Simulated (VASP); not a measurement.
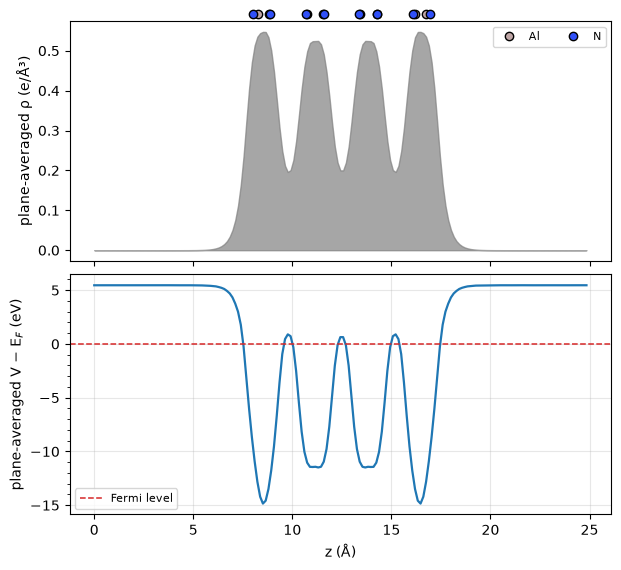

*AlN (slab). Plane average of the electrostatic potential energy of an electron and of the valence pseudo-density across the slab. Circles mark the heights of the atoms.*

These are results of VASP 6.6.1, Kohn-Sham DFT of a periodic cell, PBEsol, VASP PAW PBE potentials, recommended, not measurements.

The density is the valence pseudo-density of a PAW calculation; it isn't the true density close to the nuclei.

**How far above the Fermi level of the calculation is the vacuum level?**

5.5 eV. The slab has a gap, so where the Fermi level lies in it, or at its edge, is a convention, and this isn't a work function in the metallic sense.

**What are the slab's thickness and the vacuum gap?**

The outermost nuclei are 8.9 Å apart, in 8 atomic planes; the rest of the cell's height, 16.1 Å, is vacuum.

Timing: the VASP run behind this took 2.1 min on 8 MPI ranks of Intel Xeon Platinum 8259CL (Skylake/Cascade Lake). Launch command: `mpirun -np 8 vasp_std > vasp.out`. The host was shared with other jobs, which can slow a run.
